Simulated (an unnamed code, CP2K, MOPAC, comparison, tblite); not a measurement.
System: Cs₂AgBiBr₆ (cubic double perovskite), space group Fm-3m (No. 225).

Method: density functional and related methods for the ideal system with static nuclei, beside a published experiment (unnamed code).

The measurement: powder X-ray diffraction; literature cell matched by ground crystals grown in Ag excess.

Settings: LDA: 420 eV, k mesh 4×4×4, own relaxed cell; PBE: 420 eV, k mesh 4×4×4, own relaxed cell; PBE+D3(BJ): 420 eV, k mesh 4×4×4, own relaxed cell; PBEsol: 420 eV, k mesh 4×4×4, own relaxed cell; r2SCAN: 500 eV, k mesh 4×4×4, own relaxed cell.

Describe the result: the lattice constant a (Fm-3m, standard setting) by several levels of theory beside the measured value. The cases: LDA; PBE; PBE+D3(BJ); PBEsol; r2SCAN.

The measured value is 11.25 Å. About equally near: PBE+D3(BJ); PBEsol. From nearest to farthest: PBE+D3(BJ) 11.30 (+0.5 %); PBEsol 11.19 (−0.6 %); r2SCAN 11.35 (+0.8 %); PBE 11.48 (+2.0 %); LDA 11.00 (−2.3 %) (values in Å). The measurement lies within the span of the levels: LDA falls short and PBE overshoots, the usual pattern of over- and underbinding.

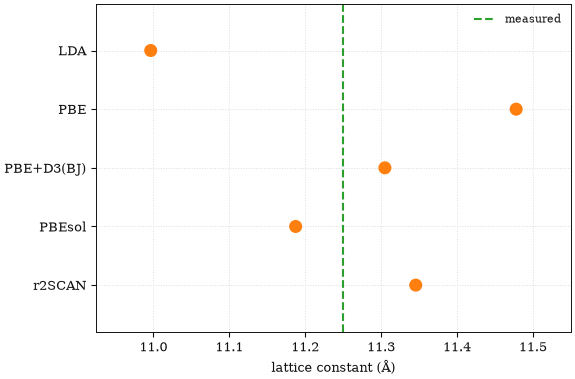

Keep in mind: measured value quoted from an earlier experiment; about the measurement: literature cell parameter of the cited reference phase that the powder pattern matched, not refined in this work; about the measurement and the calculation: same cubic cell parameter of the same Fm-3m phase, though a room-temperature literature value matched by the powder pattern rather than refined here; runs made as convergence tests (coarser mesh, lower cutoff, thinner slab) are left out here.

Notes kept with the whole set of runs made for this paper; some concern runs or levels that aren't shown here:
- values of PBEsol for dielectric response are left out as unreliable at these settings
- Levels with a program named in square brackets are cheap methods (force fields, semi-empirical and tight-binding models, small bases), run as shipped; force fields were fitted by their makers to measured properties of such substances, so their agreement is no prediction.
- Functionals with unscreened exact exchange ran on a coarse mesh, on which their gaps converge slowly.
- Levels not marked +SOC leave out spin-orbit coupling, which matters for the bands of elements this heavy.
- Cells, moduli and phonons were computed without spin-orbit coupling.
- The levels marked 'coarse k mesh' or 'cutoff lowered' are unconverged on purpose, to show what the saving costs.
- A check of the database entry that serves as start cell says: differs from other determinations; not checked by hand. It is no reference to that extent; relaxed levels don't depend on it.
- Finished on this crystal but giving none of the quantities compared: PBEsol+SOC.

Time and hardware: 35 of the runs behind this, on 1 to 8 threads of various AMD EPYC, Arm Neoverse and Intel Xeon processors. Among them: PBE single point in the unnamed code (6 runs), 1.4 to 3 s each on 2 threads; PBEsol cell relaxation in the unnamed code, 6.9 s on 4 threads; PBE cell relaxation in the unnamed code, 10 s on 4 threads; LDA cell relaxation in the unnamed code, 13 s on 4 threads; r2SCAN single point in the unnamed code (2 runs), 4.1 to 29 s each on 4 to 8 threads. The hosts were shared, so the times are rough. The unnamed code was a development build.
